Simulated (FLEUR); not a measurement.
## BiBrO: 7 runs along one coordinate

System: BiBrO (P4/nmm, 6 atoms in the cell).
Method: Kohn-Sham DFT of a periodic cell, PBEsol, all-electron, no spin polarisation (FLEUR MaX-R8.1 (later development tree)).

The 7 runs differ only in the geometry, by an even scaling of the cell at fixed fractional positions. The structure derives from an entry of the Crystallography Open Database.

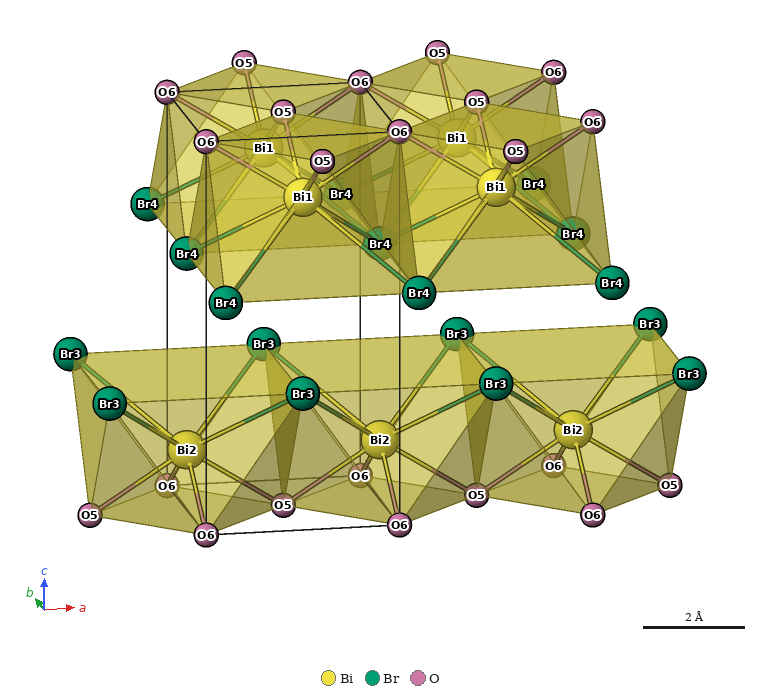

Figure 1. The structure of run 4 (polyhedral view of the cell of the calculation, repeated 2 × 1 × 1, seen slightly off an axis; polyhedra are completed across the faces of the cell; atoms are numbered from 1 in the order of the input). An atom can appear more than once, as a periodic image.

### Input of run 4
```
<?xml version="1.0" encoding="UTF-8" standalone="no"?>
<fleurInput fleurInputVersion="0.39">
   <comment>
      BiBrO                                                                                               
   </comment>
   <calculationSetup>
      <cutoffs Kmax="4.65" Gmax="14.4" GmaxXC="14.4" numbands="0"/>
      <scfLoop itmax="60" minDistance="0.00001" maxIterBroyd="15" imix="Anderson" alpha="0.05" precondParam="0.0" spinf="2.0" sdNocoIR="T"/>
      <coreElectrons ctail="T" frcor="F" kcrel="0" coretail_lmax="0"/>
      <xcFunctional name="PBEs" relativisticCorrections="F"/>
      <magnetism jspins="1"/>
      <soc l_soc="F" theta="0.0" phi="0.0" spav="F"/>
      <expertModes spex="0" secvar="F"/>
      <geometryOptimization l_f="T" forcealpha="1.0" forcemix="BFGS" epsdisp="0.0005" epsforce="0.0002"/>
      <ldaU l_linMix="F" mixParam="0.05" spinf="1.0"/>
   </calculationSetup>
   <cell>
      <bzIntegration valenceElectrons="88.0" mode="hist" fermiSmearingEnergy="0.00183747">
         <kPointListSelection listName="default-1"/>
         <!-- k-points included here -->
         <xi:include xmlns:xi="http://www.w3.org/2001/XInclude" href="kpts.xml"> </xi:include>
      </bzIntegration>
      <!-- symmetry operations included here -->
      <xi:include xmlns:xi="http://www.w3.org/2001/XInclude" href="sym.xml"> </xi:include>
      <bulkLattice scale="1.0">
         <bravaisMatrix>
            <row-1>    7.4001675039335995     0.0000000000000000     0.0000000000000000</row-1>
            <row-2>    0.0000000000000000     7.4001675039335995     0.0000000000000000</row-2>
            <row-3>    0.0000000000000000     0.0000000000000000    15.2633179083941997</row-3>
         </bravaisMatrix>
      </bulkLattice>
   </cell>
   <atomSpecies>
      <species name="Bismuth (Bi)" element="Bi" atomicNumber="83">
         <mtSphere radius="2.39" gridPoints="813" logIncrement="0.016"/>
         <atomicCutoffs lmax="10" lnonsphr="10"/>
         <electronConfig flipSpins="F">
            <coreConfig>(1s1/2) (2s1/2) (2p1/2) (2p3/2) (3s1/2) (3p1/2) (3p3/2) (4s1/2) (3d3/2) (3d5/2) (4p1/2) (4p3/2) (5s1/2) (4d3/2) (4d5/2) (4f5/2) (4f7/2)</coreConfig>
            <valenceConfig>(5p1/2) (5p3/2) (6s1/2) (5d3/2) (5d5/2) (6p1/2) (6p3/2)</valenceConfig>
            <stateOccupation state="(6p1/2)" spinUp="0.500000" spinDown="0.500000"/>
            <stateOccupation state="(6p3/2)" spinUp="1.000000" spinDown="1.000000"/>
         </electronConfig>
         <energyParameters s="6" p="6" d="5" f="5"/>
         <lo type="SCLO" l="1" n="5" eDeriv="0"/>
         <lo type="SCLO" l="1" n="5" eDeriv="1"/>
         <lo type="SCLO" l="0" n="6" eDeriv="2"/>
         <lo type="SCLO" l="2" n="5" eDeriv="2"/>
         <lo type="SCLO" l="3" n="5" eDeriv="2"/>
      </species>
      <species name="Bromine (Br)" element="Br" atomicNumber="35">
         <mtSphere radius="2.66" gridPoints="879" logIncrement="0.014"/>
         <atomicCutoffs lmax="10" lnonsphr="10"/>
         <electronConfig flipSpins="F">
            <coreConfig>(1s1/2) (2s1/2) (2p1/2) (2p3/2) (3s1/2) (3p1/2) (3p3/2)</coreConfig>
            <valenceConfig>(3d3/2) (3d5/2) (4s1/2) (4p1/2) (4p3/2)</valenceConfig>
            <stateOccupation state="(4p1/2)" spinUp="0.833333" spinDown="0.833333"/>
            <stateOccupation state="(4p3/2)" spinUp="1.666667" spinDown="1.666667"/>
         </electronConfig>
         <energyParameters s="4" p="4" d="4" f="4"/>
         <lo type="SCLO" l="2" n="3" eDeriv="0"/>
         <lo type="SCLO" l="2" n="3" eDeriv="1"/>
         <lo type="SCLO" l="0" n="4" eDeriv="2"/>
         <lo type="SCLO" l="1" n="4" eDeriv="2"/>
         <lo type="SCLO" l="3" n="4" eDeriv="2"/>
      </species>
      <species name="Oxygen (O)" element="O" atomicNumber="8">
         <mtSphere radius="1.55" gridPoints="529" logIncrement="0.02"/>
         <atomicCutoffs lmax="8" lnonsphr="8"/>
         <electronConfig flipSpins="F">
            <coreConfig>(1s1/2)</coreConfig>
            <valenceConfig>(2s1/2) (2p1/2) (2p3/2)</valenceConfig>
            <stateOccupation state="(2p1/2)" spinUp="0.666667" spinDown="0.666667"/>
            <stateOccupation state="(2p3/2)" spinUp="1.333333" spinDown="1.333333"/>
         </electronConfig>
         <energyParameters s="2" p="2" d="3" f="4"/>
         <lo type="SCLO" l="0" n="2" eDeriv="2"/>
         <lo type="SCLO" l="1" n="2" eDeriv="2"/>
         <lo type="SCLO" l="2" n="3" eDeriv="2"/>
      </species>
   </atomSpecies>
   <atomGroups>
      <atomGroup species="Bismuth (Bi)">
         <relPos label="                   1">1.000/4.000 -1.000/4.000 -.1540000000</relPos>
         <relPos label="                   2">-1.000/4.000 1.000/4.000 .1540000000</relPos>
         <force calculate="T" relaxXYZ="TTT"/>
      </atomGroup>
      <atomGroup species="Bromine (Br)">
         <relPos label="                   3">1.000/4.000 -1.000/4.000 .3470000000</relPos>
         <relPos label="                   4">-1.000/4.000 1.000/4.000 -.3470000000</relPos>
         <force calculate="T" relaxXYZ="TTT"/>
      </atomGroup>
      <atomGroup species="Oxygen (O)">
         <relPos label="                   5">1.000/4.000 1.000/4.000 .0000000000</relPos>
         <relPos label="                   6">-1.000/4.000 -1.000/4.000 .0000000000</relPos>
         <force calculate="T" relaxXYZ="TTT"/>
      </atomGroup>
   </atomGroups>
   <output dos="F" band="F" slice="F">
      <checks vchk="F" cdinf="F"/>
      <bandDOS minEnergy="-.5*Htr" maxEnergy="0.5*Htr" sigma="0.015" storeEVData="T"/>
      <vacuumDOS vacdos="F" integ="F" star="F" nstars="0" locx1="0.0" locy1="0.0" locx2="0.0" locy2="0.0" nstm="0" tworkf="0.0"/>
      <unfoldingBand unfoldBand="F" supercellX="1" supercellY="1" supercellZ="1"/>
      <plotting iplot="0" polar="F">
         <plot TwoD="T" vec1="  1.0  0.0  0.0" vec2="  0.0  1.0  0.0" vec3="  0.0  0.0  1.0" zero="  0.0  0.0  0.0" file="plot"/>
      </plotting>
      <chargeDensitySlicing numkpt="0" minEigenval="0.0" maxEigenval="0.0" nnne="0" pallst="F"/>
      <specialOutput eonly="F"/>
      <moessbauerParams electricFieldGradient="T" isomerShift="T" coreHyperfine="T" valenceHyperfine="T"/>
      <magneticCircularDichroism mcd="F" energyLo="-10.0" energyUp="0.0"/>
   </output>
  <!-- We include the file relax.xml here to enable relaxations (see documentation) -->
  <xi:include xmlns:xi="http://www.w3.org/2001/XInclude" href="relax.xml"> <xi:fallback/> </xi:include>
</fleurInput>
```

Command:
```bash
inpgen -f crystal.txt -profile fastHighL; mpirun -n 4 fleur_MPI -pe_per_kpt 1
```

Run 3 has the same physical settings and fractional positions; its lattice vectors (Å) are:
```
   3.889717    0.000000    0.000000
   0.000000    3.889717    0.000000
   0.000000    0.000000    8.022790
```

### Results, with one run withheld

| run | volume per atom (Å³) | free energy per atom, from the lowest run given (meV) | gap on the mesh (eV) |
| --- | --- | --- | --- |
| 1 | 19.405 | 23.29 | 2.09 |
| 2 | 19.818 | 9.91 | 2.09 |
| 3 | 20.231 | ? | ? |
| 4 | 20.644 | 0.00 | 2.09 |
| 5 | 21.056 | 2.27 | 2.08 |
| 6 | 21.469 | 8.68 | 2.07 |
| 7 | 21.882 | 18.74 | 2.05 |

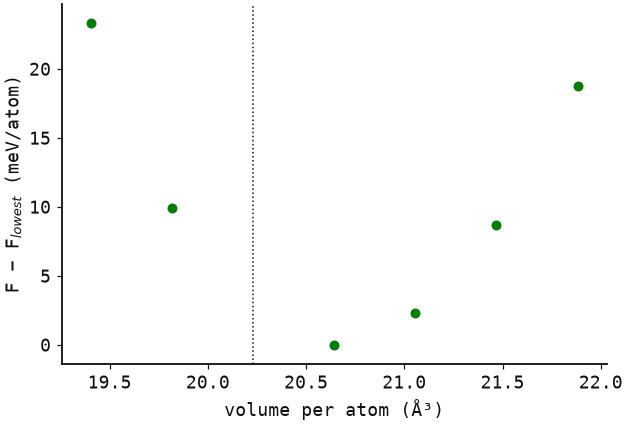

Figure 2. Free energy per atom of the runs given; the dotted line marks run 3.

Estimate the energy of run 3 from the others.

A cubic polynomial in V^(−2/3) (the Birch–Murnaghan form), fitted to the 6 runs given, misses them by at most 0.01 meV per atom. With x = V^(−2/3) − 0.13272 Å⁻², it reads F = 0.029299 − 270.86 x + 7.3555e+05 x² + 2.1408e+06 x³ (meV per atom). At run 3 it gives 2.36 meV per atom, and the run itself gives 2.44. The fit has its minimum at 20.639 Å³ per atom, where V d²F/dV² gives 89.8 GPa. Cell shape and fractional positions are held, so this is the stiffness under even scaling; the relaxed bulk modulus wasn't computed and can be far lower in a crystal of layers, chains or molecules like this one. The gap on the mesh lies between 2.05 eV (run 7) and 2.09 eV (run 2); run 3 has 2.09 eV. These are gaps of this functional on this mesh, which can miss the band edges; they aren't the measured gap.

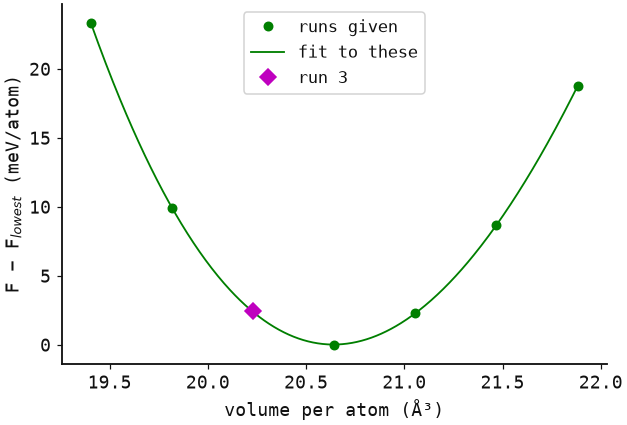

Figure 3. The fit and the withheld run.

### Output (run 3)
```
Welcome to FLEUR        (www.flapw.de)
      MaX-Release 8.1          (www.max-centre.eu)

 ========== k-point set info ==========
 Selected k-point list: default-1
 k-point list type: mesh
 7 x 7 x 4
 Number of k points: 30

 ------------Calculation Setup---------------------------
 Number of MPI-tasks      :            4
 Number of PE/node        :            4
 Number of OMP-threads    :            1
 Using exactly            1  PE per kpt
 Using exactly            1  PE per kpt
 k-points in parallel     :            4
 pe's per k-point         :            1
 No of k-point loops      :            7
 Info/Warning             : your k-point parallelism is not fully load-balanced
 Using exactly            1  PE per kpt
 Using exactly            1  PE per kpt
 Eigenvalue solver        :       lapack
 Number of basis functions:         1633
 Approximate size of matrices (H+S) per k-point:         0.040 GB
 --------------------------------------------------------

 Iteration:     1   Distance:      19.16343233 me/bohr^3

 Iteration:     2   Distance:      16.16228275 me/bohr^3

 Iteration:     3   Distance:       7.58836608 me/bohr^3

 Iteration:     4   Distance:       8.45840244 me/bohr^3

 Iteration:     5   Distance:       3.30700751 me/bohr^3

 Iteration:     6   Distance:       0.85416276 me/bohr^3

 Iteration:     7   Distance:       0.73803693 me/bohr^3

 Iteration:     8   Distance:       0.19046628 me/bohr^3

 Iteration:     9   Distance:       0.09767974 me/bohr^3

 Iteration:    10   Distance:       0.05523780 me/bohr^3

 Iteration:    11   Distance:       0.04223274 me/bohr^3

 Iteration:    12   Distance:       0.00828667 me/bohr^3

 Iteration:    13   Distance:       0.00357736 me/bohr^3

 Iteration:    14   Distance:       0.00264817 me/bohr^3

 Iteration:    15   Distance:       0.00040078 me/bohr^3

 Iteration:    16   Distance:       0.00037061 me/bohr^3

 Iteration:    17   Distance:       0.00029695 me/bohr^3

 Iteration:    18   Distance:       0.00014924 me/bohr^3

 Iteration:    19   Distance:       0.00004194 me/bohr^3

 Iteration:    20   Distance:       0.00000958 me/bohr^3

 ********************************************************************
 Run finished successfully
 Stop message:
   all done
 ********************************************************************
```

Notes: Spin–orbit coupling is left out, which matters for Bi.

Wall time of the runs with 6 atoms in the input: PBEsol equation of state (6 runs), 2.6 to 3.5 min each; PBEsol single point, 4 min. They ran on 4 MPI ranks of Intel Xeon Platinum 8488C (Sapphire Rapids). The times give a sense of scale, and aren't a controlled comparison. The hosts were shared with other jobs, which can slow a run.
